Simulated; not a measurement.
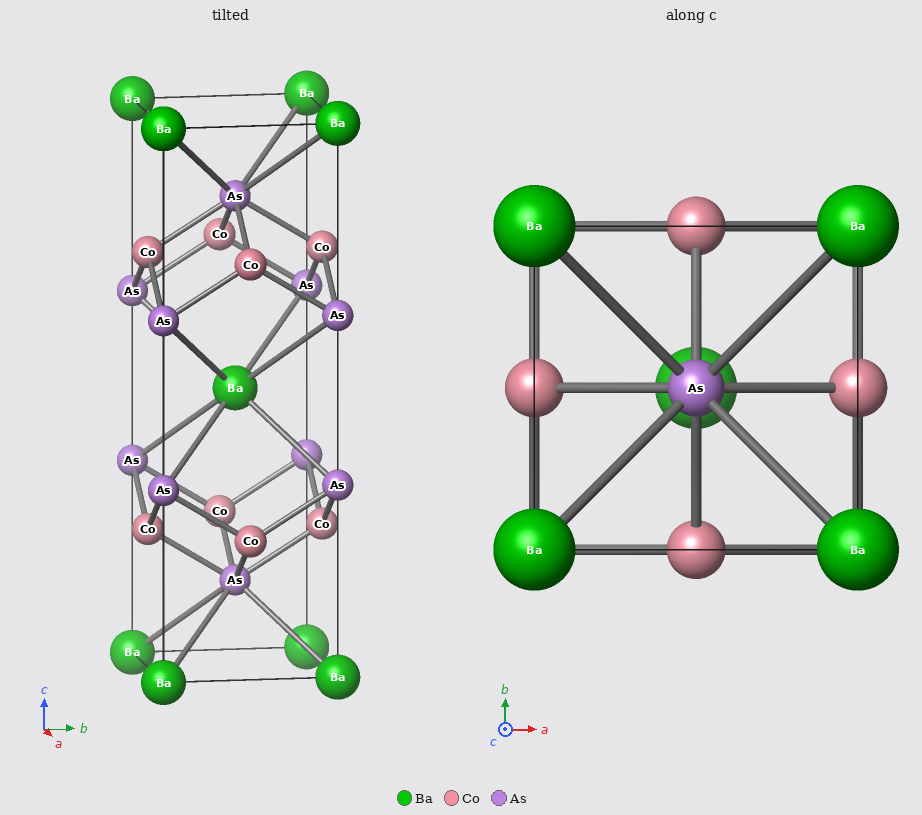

An orthographic ball-and-stick view of the structure, slightly off an axis and along the c axis. The box is the conventional unit cell; atoms on or close to its faces, edges and corners are drawn wherever they repeat. Cell: a = 3.97 Å, b = 3.97 Å, c = 12.60 Å, α = 90.00°, β = 90.00°, γ = 90.00°.

Provenance: a structure listed in the Materials Project. Earlier steps of the study may have refined or changed the cell and positions. A calculation with the program used it as input.

Question: What structure is drawn here?

Answer: The material is BaCo₂As₂. Space group I4/mmm (No. 139), lattice body-centred tetragonal. It adopts the structure known as ThCr₂Si₂ type. In the cell are 2 Ba, 4 Co, 4 As, which makes 2 formula units. The Ba atoms are each bonded to eight As in a cubic arrangement at about 3.4 Å. Around each Co lie four As in a distorted tetrahedral arrangement at about 2.3 Å. Each As atom has four Ba and four Co (about 3.4 Å to Ba, 2.3 Å to Co) around it. With all bonds counted the structure is a three-dimensional framework. Leaving out the bonds to Ba, what remains is CoAs layers parallel to (001).

Electronic-structure method: unnamed code, DFT PBE, scalar-relativistic, plane waves, PAW. Parameters: plane waves up to 420 eV, k-points about 0.19 Å⁻¹ apart, Gaussian smearing of 0.1 eV, collinear spins.

Question: Which atoms carry magnetic moments in this run, and how do they order?

Answer: The state reached is ferromagnetic. Sizes: Co 0.5 μB; net moment 1.0 μB in the run's cell of 5 atoms.

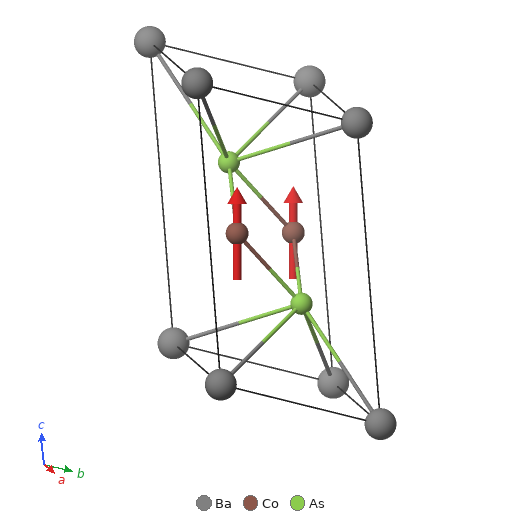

Site moments above 0.25 μB as arrows, small induced ones on non-metal atoms left out (red along the largest or up, blue against, purple across). The run's cell of 5 atoms is drawn in a reduced setting, so axes and origin can differ from the first picture.

Question: Does it come out as a metal, or with a gap?

Answer: A metal: bands cross the Fermi level.

Question: What charge does Bader's analysis assign to each element?

Answer: Ba +1.23 e; Co +0.07 e; As -0.68 e.

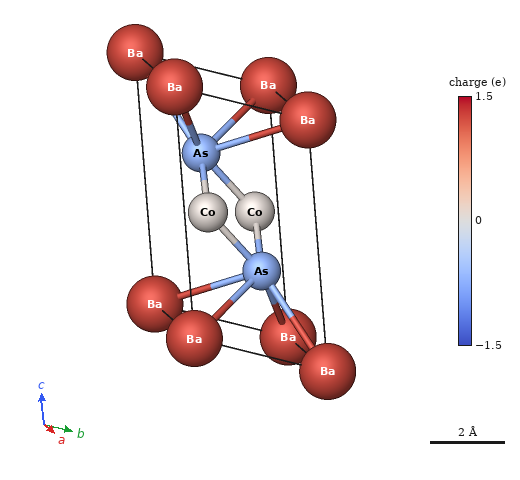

The atoms coloured by those charges. The run's cell of 5 atoms is drawn in a reduced setting, so axes and origin can differ from the first picture.

Question: Is this an equilibrium geometry for the method given?

Answer: Yes. All forces vanish to within 0.01 eV/Å. The pressure is 0.0 GPa, close to zero.

Run time: the run behind this (5 atoms in its input, 2 SCF iterations) took 3.3 min of wall time on 2 threads of Arm Neoverse V1, with a peak memory of 1.9 GiB. Command: `dft run input.yaml --threads 2 --pin off --max-ram 5120MiB --backend cpu --events-out ev --progress --plain --runs-dir out`. The host was shared, and the program was a development build.
